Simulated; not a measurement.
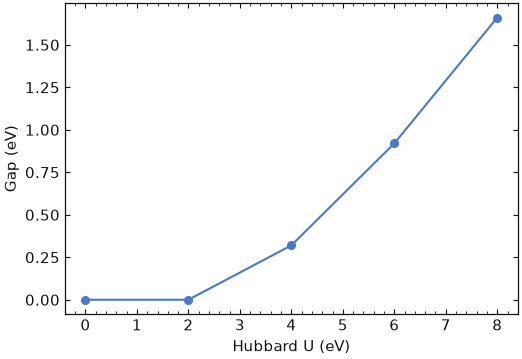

Band gap on the k mesh against U.

System: CdI2-type HfTe2, space group P-3m1 (No. 164), 3 atoms in the cell; a = 3.992 Å, c = 7.032 Å (hexagonal axes). A Hubbard U on Hf d is varied. Method: PBEsol, all-electron LAPW, no spin polarisation, no spin-orbit coupling, 8×8×4 k mesh in the self-consistent step.

What does U do to the gap?

At U = 0 eV there is no gap on the mesh; one opens between U = 2 and 4 eV and reaches 1.66 eV at U = 8 eV. It grows by about 0.34 eV for each eV of U.

```csv
U (eV),gap (eV)
0,none
2,none
4,0.32
6,0.92
8,1.66
```

The cell is a database's computed one. Spin-orbit coupling is left out, which matters for Hf and Te. U is the effective U less J, on atomic orbitals that reach past the spheres. The U is typed as a test and isn't derived for this compound. U without spin polarisation on a metal has little footing. The size of a U depends on the program's projectors, so values don't carry over to other programs.

Time and hardware: 5 timed runs behind this (inputs of 3 atoms) took 27 to 39 s of wall time each (median 38 s), on 2 threads of Intel Xeon at 2.5 GHz (Skylake/Cascade Lake). The hosts were shared, and the program was a development build.
